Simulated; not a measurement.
Consider SnO$_{2}$.

The calculation's input:

```
crystal:
  lattice:
    - [1.6170930752, 0.9336291223, 4.800592584]
    - [-1.6170930752, 0.9336291223, 4.800592584]
    - [0.0, -1.8672582446, 4.800592584]
  atoms:
    - { symbol: Sn, position: [0.5, 0.5, 0.5] }
    - { symbol: O, position: [0.23717, 0.23717, 0.23717] }
    - { symbol: O, position: [0.76283, 0.76283, 0.76283] }
basis:
  ecutwfc: 500
kpoints:
  mp_grid: { grid: [12, 12, 12] }
hamiltonian:
  xc: r2scan
scf:
  occupations: { method: gaussian, width: 0.05 }
output:
  forces: true
  stress: true
  eigenvalues: true
  write_density: true
  write_potential: true
  elf: true
  volumetric_format: npy
```

Run with:

```sh
dft run input.yaml --threads 1 --pin off --max-ram 2560MiB --backend cpu --events-out ev --progress --plain --runs-dir out
```

Below, planes, directions and counts refer to the conventional cell (a = 3.23 Å, b = 3.23 Å, c = 14.40 Å, α = 90.00°, β = 90.00°, γ = 120.00°).

Space group R-3m; a cell that goes back to a database of computed crystals (as listed there, or changed since), not necessarily the ambient phase; not relaxed (largest force 0.6 eV/Å); computed pressure about −7 GPa in this cell.

These are results of an electronic-structure code, DFT r2SCAN, scalar-relativistic, plane waves, PAW, not measurements.

> Predict the valence pseudo-density and electron localisation function between the atoms.

Sn–O (2.13 Å): ρ is about 0.59 e/Å³ halfway; the ELF peaks at about 0.80 in the valence shell of O, 0.6 Å from its nucleus, and is about 0.25 at the midpoint; no shared electron pair shows on this line.

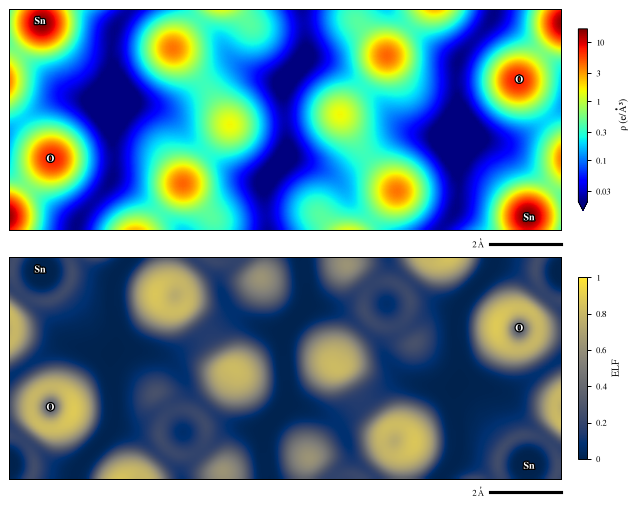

Computed valence pseudo-density and electron localisation function on the (111) plane of the conventional cell, in this order. Atoms just off the plane (Sn, 0.5 Å away and O, 0.4 Å away) can leave unmarked features too.

In a PAW calculation such maps are meaningful between the atoms, not at the nuclei.

A run of the r2SCAN single point behind this (3 atoms in its input) took 37 s on one thread of Intel Xeon Platinum 8259CL (Skylake/Cascade Lake), with a peak memory of 0.57 GiB. The host was shared, and the program was a development build.
